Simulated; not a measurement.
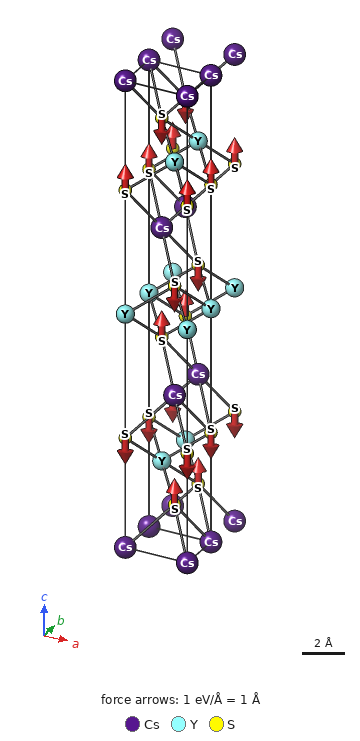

A changed version of a symmetric starting cell of CsYS2 (made from another compound by putting Cs in place of K), with the computed forces as red arrows. Besides, all lengths are scaled by +2.2 % (volume +6.7 %). Style: ball-and-stick. Shown: the conventional cell (3 times the calculation's cell), repeated 1 × 2 × 1 with one cell outlined, slightly off an axis. Lengths and directions refer to the drawn axes.

All numbers below come from an electronic-structure code, DFT PBE, scalar-relativistic, plane waves, PAW. (plane-wave cutoff 420 eV; k-point mesh 9 × 9 × 9; occupations gaussian; smearing width 0.02 eV; no spin polarisation)

Describe the distortion and the response.

Answer. The atoms keep their fractional coordinates. No relaxation follows. The starting cell wasn't computed here and needn't be at equilibrium, so the pressure needn't be due to the change alone. The pressure is −3.1 GPa (not all of it need come from the change, since the unchanged cell can be under pressure at this level too). The principal stresses (compression positive) are −1.0 GPa along c and −4.2 GPa across it. The largest forces, 1.3 eV/Å, act on 2 S atoms of the calculation's cell. Some distances before and after: Cs–S 3.304 → 3.376 Å, S–Y 2.868 → 2.930 Å. The space group stays R-3m (No. 166).

Timing: the PBE single point behind this (4 atoms in its input) needed 12 s of wall time on one thread (processor not recorded). The program was a development build.
